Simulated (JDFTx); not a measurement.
# MnAs: geometry relaxation (part 2 of 3)

MnAs (P6₃/mmc, 4 atoms in the cell); Kohn-Sham DFT of a periodic cell, PBE with D3(BJ), PseudoDojo-SR-PBE-0.5-standard, spin-polarised (JDFTx 1.7.0 (patched build)); cutoff 1306.15 eV, 3×3×2 k-mesh, fermi-dirac of 0.05 eV, collinear spins. The structure derives from an entry of the Crystallography Open Database. The settings are looser than a standard set-up, so the numbers are not reference values.

Geometry of the input (Å; fractional positions):
```
3.7100  0.0000  0.0000
-1.8550  3.2130  0.0000
0.0000  0.0000  5.6910
As 0.6667  0.3333  0.7500
As 0.3333  0.6667  0.2500
Mn 0.0000  0.0000  0.5000
Mn 0.0000  0.0000  0.0000
```

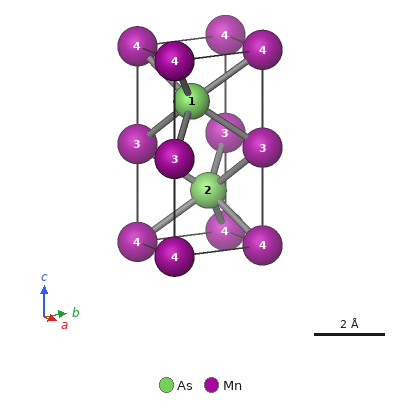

The starting structure (ball-and-stick view of the cell of the calculation, seen slightly off an axis; atoms are numbered from 1 in the order of the input). An atom can appear more than once, as a periodic image.

### The program's output, continued
```
-------- Electronic minimization -----------
Will mix electronic density at each iteration.
	FillingsUpdate:  mu: +0.500533968  nElectrons: 60.000000  magneticMoment: [ Abs: 6.86875  Tot: +6.00422 ]
	FillingsUpdate:  mu: +0.508866679  nElectrons: 60.000000  magneticMoment: [ Abs: 6.94532  Tot: +6.07891 ]
SCF: Cycle:  0   F: -399.773928878152901   dF: -8.477e-05   |Residual|: 1.315e-02   |deigs|: 2.596e-05
	FillingsUpdate:  mu: +0.507295144  nElectrons: 60.000000  magneticMoment: [ Abs: 6.90350  Tot: +6.05177 ]
SCF: Cycle:  1   F: -399.773952726097775   dF: -2.385e-05   |Residual|: 8.034e-03   |deigs|: 1.531e-03
	FillingsUpdate:  mu: +0.508224881  nElectrons: 60.000000  magneticMoment: [ Abs: 6.87637  Tot: +6.03269 ]
SCF: Cycle:  2   F: -399.774025601011431   dF: -7.287e-05   |Residual|: 5.002e-03   |deigs|: 1.014e-03
	FillingsUpdate:  mu: +0.507824222  nElectrons: 60.000000  magneticMoment: [ Abs: 6.83464  Tot: +5.99538 ]
SCF: Cycle:  3   F: -399.774039257333072   dF: -1.366e-05   |Residual|: 1.671e-03   |deigs|: 3.470e-04
	FillingsUpdate:  mu: +0.507792439  nElectrons: 60.000000  magneticMoment: [ Abs: 6.82252  Tot: +5.97219 ]
SCF: Cycle:  4   F: -399.774039576515918   dF: -3.192e-07   |Residual|: 6.534e-04   |deigs|: 1.298e-04
	FillingsUpdate:  mu: +0.507771628  nElectrons: 60.000000  magneticMoment: [ Abs: 6.82733  Tot: +5.97120 ]
SCF: Cycle:  5   F: -399.774039738540921   dF: -1.620e-07   |Residual|: 1.381e-04   |deigs|: 3.339e-05
	FillingsUpdate:  mu: +0.507773988  nElectrons: 60.000000  magneticMoment: [ Abs: 6.82846  Tot: +5.97189 ]
SCF: Cycle:  6   F: -399.774039750081897   dF: -1.154e-08   |Residual|: 6.313e-05   |deigs|: 8.384e-06
	FillingsUpdate:  mu: +0.507775284  nElectrons: 60.000000  magneticMoment: [ Abs: 6.82846  Tot: +5.97180 ]
SCF: Cycle:  7   F: -399.774039754131707   dF: -4.050e-09   |Residual|: 2.292e-05   |deigs|: 5.587e-06
	FillingsUpdate:  mu: +0.507775605  nElectrons: 60.000000  magneticMoment: [ Abs: 6.82848  Tot: +5.97176 ]
SCF: Cycle:  8   F: -399.774039755267552   dF: -1.136e-09   |Residual|: 5.563e-06   |deigs|: 1.413e-06
	FillingsUpdate:  mu: +0.507775696  nElectrons: 60.000000  magneticMoment: [ Abs: 6.82849  Tot: +5.97179 ]
SCF: Cycle:  9   F: -399.774039755695469   dF: -4.279e-10   |Residual|: 2.627e-06   |deigs|: 1.828e-07
	FillingsUpdate:  mu: +0.507775726  nElectrons: 60.000000  magneticMoment: [ Abs: 6.82849  Tot: +5.97180 ]
SCF: Cycle: 10   F: -399.774039755843319   dF: -1.478e-10   |Residual|: 1.213e-06   |deigs|: 8.073e-08
SCF: Converged (|Delta E|<1.000000e-09 for 2 iters).

Setting wave functions to eigenvectors of Hamiltonian

Computing DFT-D3 correction:
# coordination-number As 6.650 6.650
# coordination-number Mn 6.872 6.872
# diagonal-C6 As 224.29 224.29
# diagonal-C6 Mn 113.85 113.85
EvdW_6 =   -0.031325
EvdW_8 =   -0.024277
# Lattice vectors:
R =
[      6.96653     -3.48327            0  ]
[            0      6.03319            0  ]
[            0            0      10.6918  ]
unit cell volume = 449.379

# Strain tensor in Cartesian coordinates:
[  -0.00632614            0            0  ]
[            0  -0.00632614            0  ]
[            0            0  -0.00582749  ]

# Stress tensor in Cartesian coordinates [Eh/a0^3]:
[  0.000248238            0            0  ]
[            0  0.000248238            0  ]
[            0            0  0.000219678  ]

# Ionic positions in lattice coordinates:
ion As   0.666666666666667   0.333333333333333   0.750000000000000 1
ion As   0.333333333333333   0.666666666666667   0.250000000000000 1
ion Mn  -0.000000000000000  -0.000000000000000   0.500000000000000 1
ion Mn   0.000000000000000   0.000000000000000  -0.000000000000000 1

# Forces in Cartesian coordinates:
force As  -0.000000000000000  -0.000000000000000  -0.000000000000000 1
force As  -0.000000000000000  -0.000000000000000  -0.000000000000000 1
force Mn   0.000000000000000   0.000000000000000   0.000000000000000 1
force Mn  -0.000000000000000  -0.000000000000000   0.000000000000000 1

# Energy components:
   Eewald =     -262.7168753946664310
       EH =      114.9578358783993792
     Eloc =     -328.1030879538776617
      Enl =     -119.2680349595585909
     EvdW =       -0.0556020175452625
      Exc =      -84.2116259327165295
 Exc_core =       30.2852851062002024
       KE =      249.3389672382195670
-------------------------------------
     Etot =     -399.7731380355454576
       TS =        0.0009017202978670
-------------------------------------
        F =     -399.7740397558433187

LatticeMinimize: Iter:   1  F: -399.774039755843319  |grad|_K:  2.415e-02  alpha:  3.000e+00  linmin: -9.998e-01

#--- Lowdin population analysis ---
# oxidation-state As -0.525 -0.525
# magnetic-moments As -0.241 -0.241
# oxidation-state Mn +0.684 +0.684
# magnetic-moments Mn +3.237 +3.237

Computing DFT-D3 correction:
# coordination-number As 7.657 7.657
# coordination-number Mn 7.592 7.592
# diagonal-C6 As 224.29 224.29
# diagonal-C6 Mn 113.85 113.85
EvdW_6 =   -0.035867
EvdW_8 =   -0.027761

-------- Electronic minimization -----------
Will mix electronic density at each iteration.
	FillingsUpdate:  mu: +0.507775726  nElectrons: 60.000000  magneticMoment: [ Abs: 5.97956  Tot: +5.22938 ]
	FillingsUpdate:  mu: +0.611933196  nElectrons: 60.000000  magneticMoment: [ Abs: 6.73686  Tot: +5.97180 ]
SCF: Cycle:  0   F: -399.769919820520158   dF: -8.959e-03   |Residual|: 1.376e-01   |deigs|: 2.248e-03
	FillingsUpdate:  mu: +0.592551784  nElectrons: 60.000000  magneticMoment: [ Abs: 6.30712  Tot: +5.68051 ]
SCF: Cycle:  1   F: -399.772533664983882   dF: -2.614e-03   |Residual|: 6.896e-02   |deigs|: 1.515e-02
	FillingsUpdate:  mu: +0.602808006  nElectrons: 60.000000  magneticMoment: [ Abs: 6.11737  Tot: +5.58097 ]
SCF: Cycle:  2   F: -399.778161762670663   dF: -5.628e-03   |Residual|: 3.287e-02   |deigs|: 9.495e-03
	FillingsUpdate:  mu: +0.598506169  nElectrons: 60.000000  magneticMoment: [ Abs: 5.97608  Tot: +5.46715 ]
SCF: Cycle:  3   F: -399.779360452570643   dF: -1.199e-03   |Residual|: 5.189e-03   |deigs|: 3.159e-03
	FillingsUpdate:  mu: +0.598716240  nElectrons: 60.000000  magneticMoment: [ Abs: 5.95108  Tot: +5.41470 ]
SCF: Cycle:  4   F: -399.779375086490290   dF: -1.463e-05   |Residual|: 2.124e-03   |deigs|: 3.990e-04
	FillingsUpdate:  mu: +0.598653411  nElectrons: 60.000000  magneticMoment: [ Abs: 5.95531  Tot: +5.39768 ]
SCF: Cycle:  5   F: -399.779376148326492   dF: -1.062e-06   |Residual|: 7.261e-04   |deigs|: 7.603e-05
	FillingsUpdate:  mu: +0.598642869  nElectrons: 60.000000  magneticMoment: [ Abs: 5.95935  Tot: +5.39634 ]
SCF: Cycle:  6   F: -399.779376357851561   dF: -2.095e-07   |Residual|: 2.301e-04   |deigs|: 1.951e-05
	FillingsUpdate:  mu: +0.598647666  nElectrons: 60.000000  magneticMoment: [ Abs: 5.95990  Tot: +5.39705 ]
SCF: Cycle:  7   F: -399.779376436344535   dF: -7.849e-08   |Residual|: 1.380e-04   |deigs|: 8.631e-06
	FillingsUpdate:  mu: +0.598655379  nElectrons: 60.000000  magneticMoment: [ Abs: 5.95997  Tot: +5.39728 ]
SCF: Cycle:  8   F: -399.779376472662307   dF: -3.632e-08   |Residual|: 3.000e-05   |deigs|: 8.976e-06
	FillingsUpdate:  mu: +0.598656473  nElectrons: 60.000000  magneticMoment: [ Abs: 5.95991  Tot: +5.39727 ]
SCF: Cycle:  9   F: -399.779376483628255   dF: -1.097e-08   |Residual|: 1.773e-05   |deigs|: 1.893e-06
	FillingsUpdate:  mu: +0.598657032  nElectrons: 60.000000  magneticMoment: [ Abs: 5.95993  Tot: +5.39727 ]
SCF: Cycle: 10   F: -399.779376487344166   dF: -3.716e-09   |Residual|: 1.109e-05   |deigs|: 6.327e-07
	FillingsUpdate:  mu: +0.598657465  nElectrons: 60.000000  magneticMoment: [ Abs: 5.95994  Tot: +5.39727 ]
SCF: Cycle: 11   F: -399.779376488649177   dF: -1.305e-09   |Residual|: 7.745e-06   |deigs|: 4.725e-07
	FillingsUpdate:  mu: +0.598658352  nElectrons: 60.000000  magneticMoment: [ Abs: 5.95995  Tot: +5.39728 ]
SCF: Cycle: 12   F: -399.779376489111200   dF: -4.620e-10   |Residual|: 3.708e-06   |deigs|: 7.714e-07
	FillingsUpdate:  mu: +0.598658192  nElectrons: 60.000000  magneticMoment: [ Abs: 5.95995  Tot: +5.39728 ]
SCF: Cycle: 13   F: -399.779376489290144   dF: -1.789e-10   |Residual|: 2.807e-06   |deigs|: 3.065e-07
SCF: Converged (|Delta E|<1.000000e-09 for 2 iters).

Setting wave functions to eigenvectors of Hamiltonian

Computing DFT-D3 correction:
# coordination-number As 7.657 7.657
# coordination-number Mn 7.592 7.592
# diagonal-C6 As 224.29 224.29
# diagonal-C6 Mn 113.85 113.85
EvdW_6 =   -0.035867
EvdW_8 =   -0.027761
# Lattice vectors:
R =
[      6.65242     -3.32621            0  ]
[            0      5.76117            0  ]
[            0            0      10.2676  ]
unit cell volume = 393.512

# Strain tensor in Cartesian coordinates:
[   -0.0511293            0            0  ]
[            0   -0.0511293            0  ]
[            0            0   -0.0452709  ]

# Stress tensor in Cartesian coordinates [Eh/a0^3]:
[ -0.000175982            0            0  ]
[            0 -0.000175982            0  ]
[            0            0  -0.00022062  ]

# Ionic positions in lattice coordinates:
ion As   0.666666666666667   0.333333333333333   0.750000000000000 1
ion As   0.333333333333333   0.666666666666667   0.250000000000000 1
ion Mn  -0.000000000000000  -0.000000000000000   0.500000000000000 1
ion Mn  -0.000000000000000   0.000000000000000  -0.000000000000000 1

# Forces in Cartesian coordinates:
force As  -0.000000000000000  -0.000000000000000   0.000000000000000 1
force As   0.000000000000000  -0.000000000000000   0.000000000000000 1
force Mn   0.000000000000000   0.000000000000000  -0.000000000000000 1
force Mn   0.000000000000000   0.000000000000000   0.000000000000000 1

# Energy components:
   Eewald =     -274.6458989671005497
       EH =      108.1061088199014222
     Eloc =     -309.5123089044617473
      Enl =     -119.1533220893994951
     EvdW =       -0.0636277840499036
      Exc =      -84.3481099194266193
 Exc_core =       30.2852836706476438
       KE =      249.5529989670932878
-------------------------------------
     Etot =     -399.7788762067959283
       TS =        0.0005002824942049
-------------------------------------
        F =     -399.7793764892901436

LatticeMinimize: Iter:   2  F: -399.779376489290144  |grad|_K:  1.698e-02  alpha:  1.000e+00  linmin:  9.858e-01

#--- Lowdin population analysis ---
# oxidation-state As -0.416 -0.416
# magnetic-moments As -0.146 -0.146
# oxidation-state Mn +0.585 +0.585
# magnetic-moments Mn +2.852 +2.852

Computing DFT-D3 correction:
# coordination-number As 7.231 7.231
# coordination-number Mn 7.298 7.298
# diagonal-C6 As 224.29 224.29
# diagonal-C6 Mn 113.85 113.85
EvdW_6 =   -0.034021
EvdW_8 =   -0.026345

-------- Electronic minimization -----------
Will mix electronic density at each iteration.
	FillingsUpdate:  mu: +0.598658192  nElectrons: 60.000000  magneticMoment: [ Abs: 6.27726  Tot: +5.68463 ]
	FillingsUpdate:  mu: +0.561326766  nElectrons: 60.000000  magneticMoment: [ Abs: 5.98514  Tot: +5.39728 ]
SCF: Cycle:  0   F: -399.779488757192723   dF: -1.359e-03   |Residual|: 3.091e-02   |deigs|: 4.895e-04
	FillingsUpdate:  mu: +0.567783509  nElectrons: 60.000000  magneticMoment: [ Abs: 6.07735  Tot: +5.42235 ]
SCF: Cycle:  1   F: -399.779673508015719   dF: -1.848e-04   |Residual|: 2.560e-02   |deigs|: 5.164e-03
	FillingsUpdate:  mu: +0.564696493  nElectrons: 60.000000  magneticMoment: [ Abs: 6.10729  Tot: +5.43008 ]
[... 9 further cycles ...]
SCF: Cycle: 11   F: -399.780669366314783   dF: -4.969e-10   |Residual|: 5.416e-06   |deigs|: 3.233e-07
	FillingsUpdate:  mu: +0.565252893  nElectrons: 60.000000  magneticMoment: [ Abs: 6.14741  Tot: +5.44820 ]
SCF: Cycle: 12   F: -399.780669366468658   dF: -1.539e-10   |Residual|: 2.457e-06   |deigs|: 3.931e-07
SCF: Converged (|Delta E|<1.000000e-09 for 2 iters).

Setting wave functions to eigenvectors of Hamiltonian

Computing DFT-D3 correction:
# coordination-number As 7.231 7.231
# coordination-number Mn 7.298 7.298
# diagonal-C6 As 224.29 224.29
# diagonal-C6 Mn 113.85 113.85
EvdW_6 =   -0.034021
EvdW_8 =   -0.026345
# Lattice vectors:
R =
[      6.75941      -3.3797            0  ]
[            0      5.85382            0  ]
[            0            0      10.4746  ]
unit cell volume = 414.463

# Strain tensor in Cartesian coordinates:
[   -0.0358692            0            0  ]
[            0   -0.0358692            0  ]
[            0            0   -0.0260206  ]

# Stress tensor in Cartesian coordinates [Eh/a0^3]:
[  6.69032e-05            0            0  ]
[            0  6.69032e-05            0  ]
[            0            0  5.46397e-05  ]

# Ionic positions in lattice coordinates:
ion As   0.666666666666667   0.333333333333333   0.750000000000000 1
ion As   0.333333333333333   0.666666666666667   0.250000000000000 1
ion Mn   0.000000000000000  -0.000000000000000   0.500000000000000 1
ion Mn   0.000000000000000   0.000000000000000  -0.000000000000000 1

# Forces in Cartesian coordinates:
force As   0.000000000000000  -0.000000000000000   0.000000000000000 1
force As  -0.000000000000000   0.000000000000000  -0.000000000000000 1
force Mn  -0.000000000000000   0.000000000000000   0.000000000000000 1
force Mn   0.000000000000000   0.000000000000000  -0.000000000000000 1

# Energy components:
   Eewald =     -269.9675010572927363
       EH =      110.7121873915009616
     Eloc =     -316.6969595232804977
      Enl =     -119.2042131464085912
     EvdW =       -0.0603656635919924
      Exc =      -84.2781542736707507
 Exc_core =       30.2852842698973923
       KE =      249.4294096167667760
-------------------------------------
     Etot =     -399.7803123860794585
       TS =        0.0003569803891811
-------------------------------------
        F =     -399.7806693664686577

LatticeMinimize: Iter:   3  F: -399.780669366468658  |grad|_K:  5.876e-03  alpha:  1.000e+00  linmin:  9.797e-01

#--- Lowdin population analysis ---
# oxidation-state As -0.448 -0.448
# magnetic-moments As -0.189 -0.189
# oxidation-state Mn +0.614 +0.614
# magnetic-moments Mn +2.924 +2.924

Computing DFT-D3 correction:
# coordination-number As 7.334 7.334
# coordination-number Mn 7.367 7.367
# diagonal-C6 As 224.29 224.29
# diagonal-C6 Mn 113.85 113.85
EvdW_6 =   -0.034484
EvdW_8 =   -0.026700

-------- Electronic minimization -----------
Will mix electronic density at each iteration.
	FillingsUpdate:  mu: +0.565252893  nElectrons: 60.000000  magneticMoment: [ Abs: 6.06633  Tot: +5.37635 ]
	FillingsUpdate:  mu: +0.574630502  nElectrons: 60.000000  magneticMoment: [ Abs: 6.14018  Tot: +5.44820 ]
SCF: Cycle:  0   F: -399.780769130515012   dF: -9.244e-05   |Residual|: 7.385e-03   |deigs|: 3.648e-05
	FillingsUpdate:  mu: +0.572935904  nElectrons: 60.000000  magneticMoment: [ Abs: 6.12176  Tot: +5.44603 ]
SCF: Cycle:  1   F: -399.780787634660498   dF: -1.850e-05   |Residual|: 6.619e-03   |deigs|: 1.383e-03
	FillingsUpdate:  mu: +0.573713235  nElectrons: 60.000000  magneticMoment: [ Abs: 6.11552  Tot: +5.44534 ]
[... 7 further cycles ...]
SCF: Cycle:  9   F: -399.780854399846476   dF: -7.777e-10   |Residual|: 3.405e-06   |deigs|: 1.725e-06
	FillingsUpdate:  mu: +0.573635457  nElectrons: 60.000000  magneticMoment: [ Abs: 6.10732  Tot: +5.44363 ]
SCF: Cycle: 10   F: -399.780854400139845   dF: -2.934e-10   |Residual|: 4.891e-06   |deigs|: 3.086e-07
SCF: Converged (|Delta E|<1.000000e-09 for 2 iters).

Setting wave functions to eigenvectors of Hamiltonian

Computing DFT-D3 correction:
# coordination-number As 7.334 7.334
# coordination-number Mn 7.367 7.367
# diagonal-C6 As 224.29 224.29
# diagonal-C6 Mn 113.85 113.85
EvdW_6 =   -0.034484
EvdW_8 =   -0.026700
# Lattice vectors:
R =
[       6.7275     -3.36375            0  ]
[            0      5.82618            0  ]
[            0            0      10.4347  ]
unit cell volume = 408.996

# Strain tensor in Cartesian coordinates:
[   -0.0404212            0            0  ]
[            0   -0.0404212            0  ]
[            0            0    -0.029726  ]

# Stress tensor in Cartesian coordinates [Eh/a0^3]:
[  7.72208e-06            0            0  ]
[            0  7.72208e-06            0  ]
[            0            0 -7.71405e-06  ]

# Ionic positions in lattice coordinates:
ion As   0.666666666666667   0.333333333333333   0.750000000000000 1
ion As   0.333333333333333   0.666666666666667   0.250000000000000 1
ion Mn   0.000000000000000   0.000000000000000   0.500000000000000 1
ion Mn  -0.000000000000000  -0.000000000000000  -0.000000000000000 1

# Forces in Cartesian coordinates:
force As   0.000000000000000   0.000000000000000   0.000000000000000 1
force As   0.000000000000000   0.000000000000000   0.000000000000000 1
force Mn  -0.000000000000000  -0.000000000000000   0.000000000000000 1
force Mn   0.000000000000000   0.000000000000000   0.000000000000000 1

# Energy components:
   Eewald =     -271.1717192017386537
       EH =      110.0315759777791698
     Eloc =     -314.8371992045521779
      Enl =     -119.1920180307259187
     EvdW =       -0.0611836076831954
      Exc =      -84.2960992916387966
 Exc_core =       30.2852845676633997
       KE =      249.4608558071205096
-------------------------------------
     Etot =     -399.7805029837755910
       TS =        0.0003514163642545
-------------------------------------
        F =     -399.7808544001398445

LatticeMinimize: Iter:   4  F: -399.780854400139845  |grad|_K:  7.095e-04  alpha:  1.000e+00  linmin: -4.240e-01

#--- Lowdin population analysis ---
# oxidation-state As -0.441 -0.441
# magnetic-moments As -0.178 -0.178
# oxidation-state Mn +0.607 +0.607
# magnetic-moments Mn +2.910 +2.910

Computing DFT-D3 correction:
# coordination-number As 7.338 7.338
# coordination-number Mn 7.366 7.366
# diagonal-C6 As 224.29 224.29
# diagonal-C6 Mn 113.85 113.85
EvdW_6 =   -0.034503
EvdW_8 =   -0.026714

-------- Electronic minimization -----------
Will mix electronic density at each iteration.
	FillingsUpdate:  mu: +0.573635457  nElectrons: 60.000000  magneticMoment: [ Abs: 6.10400  Tot: +5.44067 ]
	FillingsUpdate:  mu: +0.574041906  nElectrons: 60.000000  magneticMoment: [ Abs: 6.10695  Tot: +5.44363 ]
SCF: Cycle:  0   F: -399.780858321514188   dF: -2.131e-06   |Residual|: 5.094e-04   |deigs|: 6.015e-07
	FillingsUpdate:  mu: +0.573930182  nElectrons: 60.000000  magneticMoment: [ Abs: 6.10630  Tot: +5.44361 ]
SCF: Cycle:  1   F: -399.780858536524647   dF: -2.150e-07   |Residual|: 4.247e-04   |deigs|: 8.632e-05
	FillingsUpdate:  mu: +0.573979360  nElectrons: 60.000000  magneticMoment: [ Abs: 6.10600  Tot: +5.44359 ]
[... 3 further cycles ...]
SCF: Cycle:  5   F: -399.780858790543164   dF: -5.099e-10   |Residual|: 5.548e-06   |deigs|: 9.510e-07
	FillingsUpdate:  mu: +0.573972988  nElectrons: 60.000000  magneticMoment: [ Abs: 6.10563  Tot: +5.44356 ]
SCF: Cycle:  6   F: -399.780858790699824   dF: -1.567e-10   |Residual|: 2.219e-06   |deigs|: 4.328e-07
SCF: Converged (|Delta E|<1.000000e-09 for 2 iters).

Setting wave functions to eigenvectors of Hamiltonian

Computing DFT-D3 correction:
# coordination-number As 7.338 7.338
# coordination-number Mn 7.366 7.366
# diagonal-C6 As 224.29 224.29
# diagonal-C6 Mn 113.85 113.85
EvdW_6 =   -0.034503
EvdW_8 =   -0.026714
# Lattice vectors:
R =
[      6.72378     -3.36189            0  ]
[            0      5.82296            0  ]
[            0            0      10.4406  ]
unit cell volume = 408.774
```

The command was `jdftx -c 1 -i MnAs.in -o MnAs.out`.
